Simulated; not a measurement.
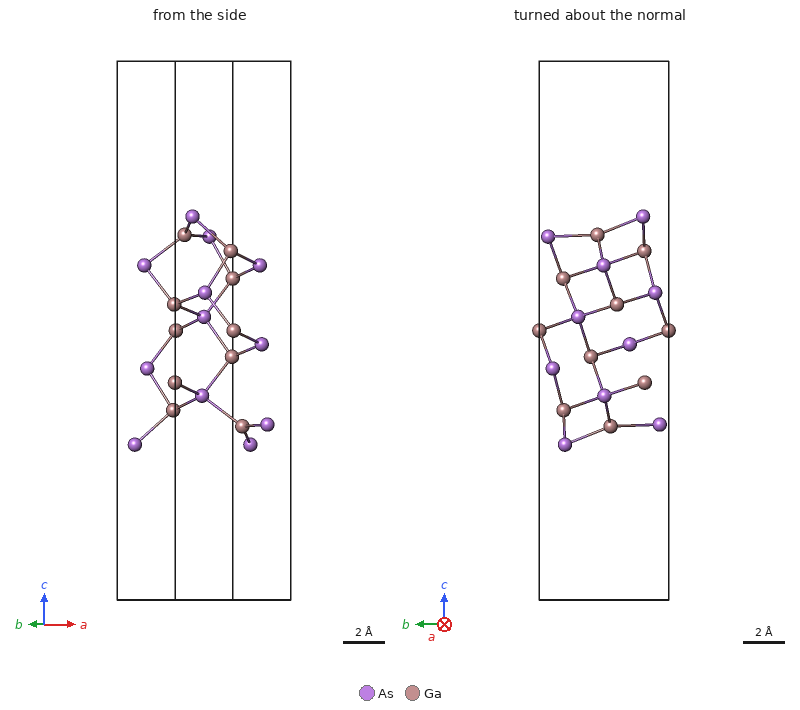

A ball-and-stick picture of a periodic slab, seen from the side and turned about the normal. The surface normal points up in side views; the box is the simulation cell.

The cell holds 9 Ga, 10 As. The slab was cut from bulk GaAs (F-43m).

Question: What is exposed at the top and at the bottom?

Answer: The top face ends in As, the bottom face in As. The two faces are alike.

Question: How far does the slab extend along the normal?

Answer: About 11 Å from the lowest to the highest atom, with about 15 Å of vacuum to the next image.

Question: Give the Miller indices of the face.

Answer: (2 1 0).

Provenance: a structure as deposited in the Crystallography Open Database, from which, or from its relaxed cell, a slab was cut. The atoms were relaxed in a fixed cell with DFT PBEsol, scalar-relativistic, plane waves, PAW.

The PBEsol relaxation behind this (19 atoms in its input) needed 11 min on 4 threads of Intel Xeon 6975P-C (Granite Rapids), with a peak memory of 4.4 GiB. The host was shared with other jobs. The program was a development build.
